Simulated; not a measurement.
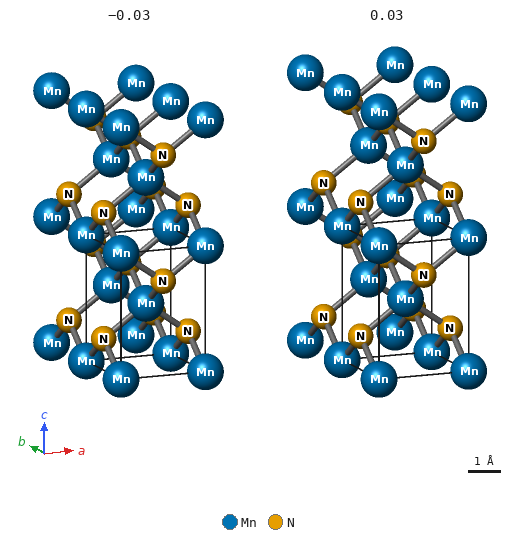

A crystal of MnN (set up in F-43m), under equal strain along all axes (cell held, atoms fixed by symmetry), with energies (extrapolated to zero smearing) counted from the relaxed crystal, which is the row at zero; the cubic crystal is set up in a tetragonal cell with a = a(cubic)/√2 and c = a(cubic). The picture shows the first and the last member. The picture is a ball-and-stick view of the cell of the calculation, repeated 1 × 2 × 2 with one cell outlined, seen slightly off an axis.

Computed with an electronic-structure code: DFT PBEsol, scalar-relativistic, plane waves, PAW. (plane-wave cutoff 420 eV; k-point mesh 14 × 14 × 10; occupations gaussian; smearing width 0.1 eV; no spin polarisation)

| strain | energy (meV/atom) | a (Å) | c (Å) |
| --- | --- | --- | --- |
| −0.03 | 76.49 | 2.882 | 4.076 |
| −0.02 | ? | ? | ? |
| −0.01 | 7.90 | 2.942 | 4.160 |
| 0.0 | 0.00 | 2.972 | 4.202 |
| 0.01 | 7.58 | 3.001 | 4.244 |
| 0.02 | 29.17 | 3.031 | 4.286 |
| 0.03 | 63.44 | 3.061 | 4.328 |

> One row is withheld. What does the calculation give there?

A parabola through three neighbouring rows (−0.03, −0.01, 0.0) gives, with Lagrange weights, (0.3333)(76.49) + (1.0000)(7.90) + (−0.3333)(0.00) = 33.39 meV/atom. The calculation gives 32.82 meV/atom (a = 2.912 Å, c = 4.118 Å). The estimate is 0.57 meV/atom too high. From the first member to the last: Mn–N 1.765 → 1.874 Å.

The whole series:

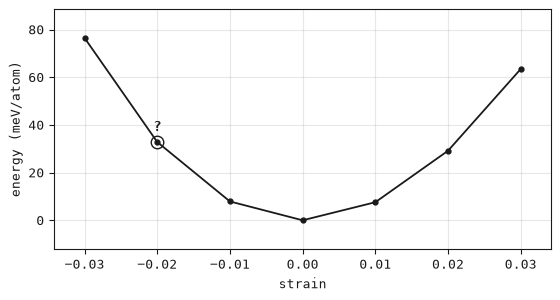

Timing: 7 of the runs behind this (PBEsol single point; inputs of 4 atoms) took 8.4 to 11 s of wall time each (median 9.1 s), on one thread (processor not recorded). The program was a development build.
